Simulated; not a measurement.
A series of calculations on Ti

Part 1: Vibrations

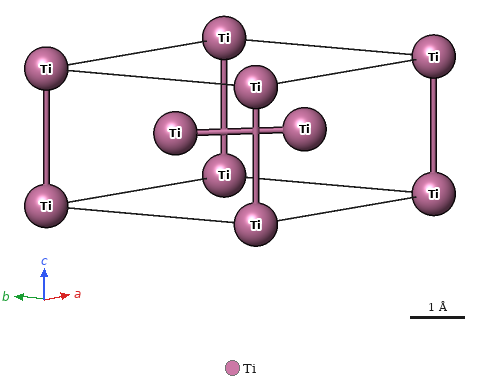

Lattice vibrations of solid Ti relaxed at 35 GPa, space group P6/mmm (No. 191), at the zone centre. Style: ball-and-stick. Shown: the cell of the calculation, from a free direction.

Method: DFT PBEsol, scalar-relativistic, plane waves, PAW.

The input:
```yaml
crystal:
  lattice:
    - [4.2092604417, 0.0, 0.0]
    - [-2.1046302208, 3.6453264736, 0.0]
    - [0.0, 0.0, 2.6252679659]
  atoms:
    - { symbol: Ti, position: [0.0, 0.0, 0.0] }
    - { symbol: Ti, position: [0.3333333333, 0.6666666667, 0.5] }
    - { symbol: Ti, position: [0.6666666667, 0.3333333333, 0.5] }
basis:
  ecutwfc: 420
kpoints:
  mp_grid: { grid: [12, 12, 14] }
hamiltonian:
  xc: pbesol
scf:
  occupations: { method: fermi_dirac, width: 0.15 }
output:
  eigenvalues: true
phonons:
  method: dfpt
  eigenvectors: true
```

Run as
```bash
dft run input.yaml --threads 1 --pin off --max-ram 3072MiB --backend cpu --events-out ev --progress --plain --runs-dir out
```

The frequencies depend somewhat on the k-mesh and the smearing.

Q: Which optical modes does it have, at what frequencies, and is it stable there?

A: The calculation's cell holds 3 atoms, so there are 6 optical modes, in 4 levels. The optical modes span B₁g + E₂g + A₂u + E₁u. No level is unstable.

```
level  symmetry  frequency (cm⁻¹)         activity
    1       B₁g               136           silent
    2       E₂g               255     Raman-active
    3       A₂u               265  infrared-active
    4       E₁u               268  infrared-active
```

In this calculation the crystal has no gap, so free carriers would screen its infrared response.

The displacement patterns (one member of each degenerate set):

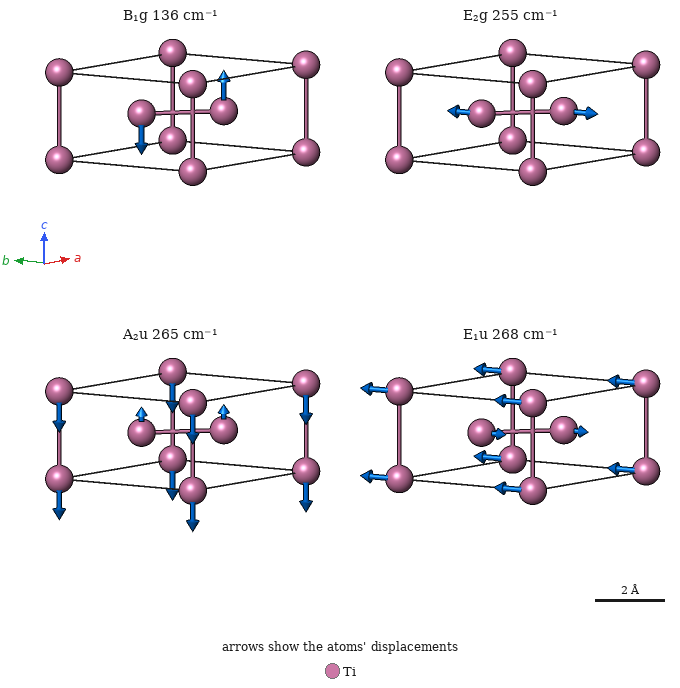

Part 2: Vibrations

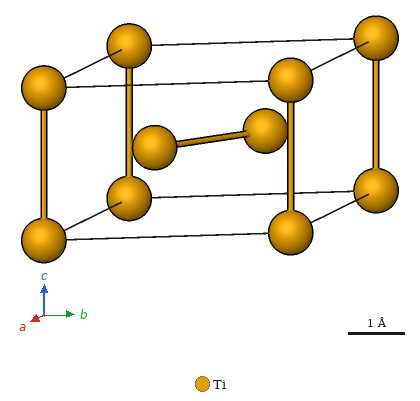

Normal modes of crystalline Ti at 1.02 times its rest volume, at the zone centre. Style: ball-and-stick. Shown: the cell of the calculation, slightly off an axis.

Computed with DFT PBEsol, scalar-relativistic, plane waves, PAW. Set-up: plane-wave cutoff 420 eV; k-point mesh 12 × 12 × 14; occupations fermi dirac; smearing width 0.15 eV; no spin polarisation.

The frequencies depend somewhat on the k-mesh and the smearing.

> Give the spectrum at this point.

The calculation's cell holds 3 atoms, so there are 6 optical modes, in 4 levels. The optical modes span B₁g + E₁u + E₂g + A₂u. No level is unstable.

```tsv
level	symmetry	frequency (cm⁻¹)	activity
1	B₁g	122	silent
2	E₁u	162	infrared-active
3	E₂g	184	Raman-active
4	A₂u	213	infrared-active
```

In this calculation the crystal has no gap, so free carriers would screen its infrared response.

The modes drawn as arrows (one member of each degenerate set):

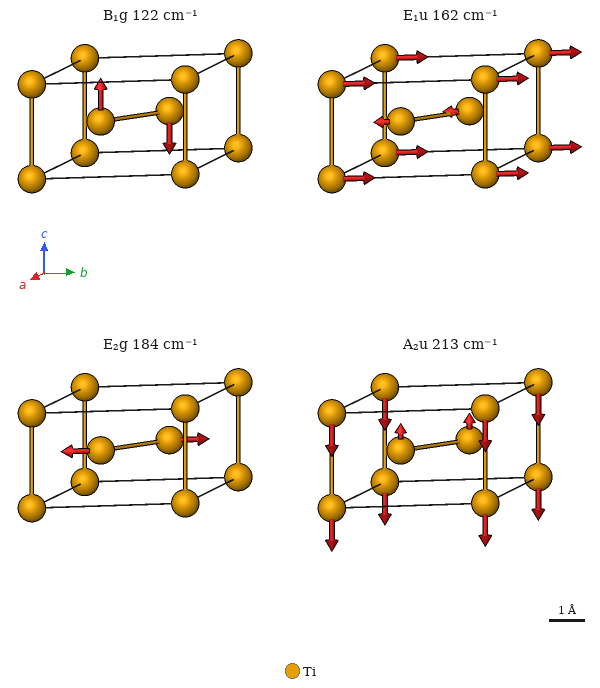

Part 3: One mode

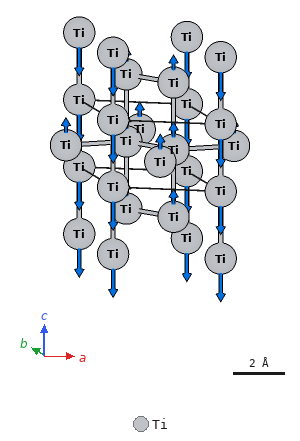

One vibrational mode of crystalline Ti relaxed at 18 GPa at the zone centre. Displacements are drawn as blue arrows; their common scale and sign are arbitrary. Style: ball-and-stick. Shown: the cell of the calculation, slightly off an axis.

The calculation used an electronic-structure code, DFT PBEsol, scalar-relativistic, plane waves, PAW. Settings: plane-wave cutoff 420 eV; k-point mesh 12 × 12 × 14; occupations fermi dirac; smearing width 0.15 eV; target pressure 18 GPa; no spin polarisation.

The frequencies depend somewhat on the k-mesh and the smearing.

Give the symmetry, activity and frequency of this mode.

Answer. This is the A₂u mode at 7.42 THz, the highest optical level, infrared-active by symmetry. The Ti (1a) sublattice moves against the Ti (2d) sublattice, along c. In this calculation the crystal has no gap, so free carriers would screen its infrared response.

Part 4: One mode

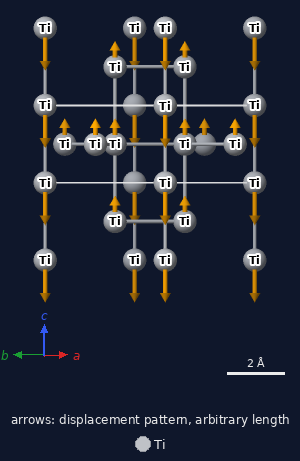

One vibrational mode of a crystal of Ti relaxed at 7 GPa at the zone centre. The orange arrows give the relative displacements of the atoms. The picture is a ball-and-stick view of the cell of the calculation, seen from a free direction.

All numbers below come from DFT PBEsol, scalar-relativistic, plane waves, PAW. Set-up: plane-wave cutoff 420 eV; k-point mesh 12 × 12 × 14; occupations fermi dirac; smearing width 0.15 eV; target pressure 7 GPa; no spin polarisation.

The frequencies depend somewhat on the k-mesh and the smearing.

### Describe the mode and give its frequency.

This is the A₂u mode at 231 cm⁻¹, the highest optical level, infrared-active by symmetry. The Ti (1a) sublattice moves against the Ti (2d) sublattice, along c. In this calculation the crystal has no gap, so free carriers would screen its infrared response.

Part 5: Softest mode

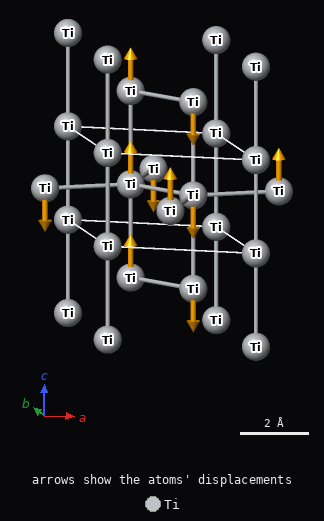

The lowest optical mode of a crystal of Ti, space group P6/mmm (No. 191), at the zone centre. The orange arrows give the relative displacements of the atoms. Style: ball-and-stick. Shown: the cell of the calculation, slightly off an axis.

Level of theory: DFT PBEsol, scalar-relativistic, plane waves, PAW. Set-up: plane-wave cutoff 420 eV; k-point mesh 12 × 12 × 14; occupations fermi dirac; smearing width 0.15 eV; no spin polarisation.

The frequencies depend somewhat on the k-mesh and the smearing.

> Is this crystal at a minimum with respect to the drawn distortion?

Yes: this softest mode has a real frequency, and so have all others here. That speaks for this wave vector alone: the rest of the zone isn't judged here. This is the B₁g mode at 3.72 THz, the lowest optical level, silent by symmetry (neither infrared- nor Raman-active). The Ti (1a) atoms stay at rest; all motion is along c; atoms of one kind move against one another, with no net shift of their sublattice.

Part 6: Softest mode

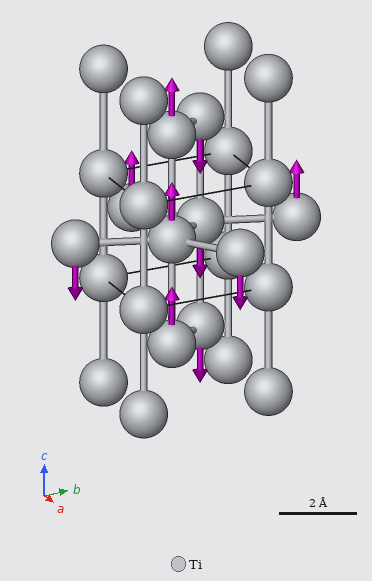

The lowest optical mode of crystalline Ti at 0.98 times its rest volume, space group P6/mmm (No. 191), at the zone centre. Displacements are drawn as purple arrows; their common scale and sign are arbitrary. The picture is a ball-and-stick view of the cell of the calculation, seen slightly off an axis.

Level of theory: DFT PBEsol, scalar-relativistic, plane waves, PAW.

Input file:
```yaml
crystal:
  lattice:
    - [4.4919314587, 0.0, 0.0]
    - [-2.2459657293, 3.8901267553, 0.0]
    - [0.0, 0.0, 2.7794537743]
  atoms:
    - { symbol: Ti, position: [0.0, 0.0, 0.0] }
    - { symbol: Ti, position: [0.3333333333, 0.6666666667, 0.5] }
    - { symbol: Ti, position: [0.6666666667, 0.3333333333, 0.5] }
basis:
  ecutwfc: 420
kpoints:
  mp_grid: { grid: [12, 12, 14] }
hamiltonian:
  xc: pbesol
scf:
  occupations: { method: fermi_dirac, width: 0.15 }
output:
  eigenvalues: true
phonons:
  method: dfpt
  eigenvectors: true
```

Launched with:
```bash
dft run input.yaml --threads 1 --pin off --max-ram 3072MiB --backend cpu --events-out ev --progress --plain --runs-dir out
```

The frequencies depend somewhat on the k-mesh and the smearing.

Q: Is this crystal at a minimum with respect to the drawn distortion?

A: Yes: this softest mode has a real frequency, and so have all others here. That speaks for this wave vector alone: the rest of the zone isn't judged here. This is the B₁g mode at 3.79 THz, the lowest optical level, silent by symmetry (neither infrared- nor Raman-active). The Ti (1a) atoms stay at rest; all motion is along c; atoms of one kind move against one another, with no net shift of their sublattice.

Time and hardware: 6 timed runs behind this (PBEsol phonon) needed 2 to 2.3 min of wall time each (median 2.2 min), on one thread of Intel Xeon Platinum 8488C (Sapphire Rapids). The hosts were shared with other jobs. The program was a development build.
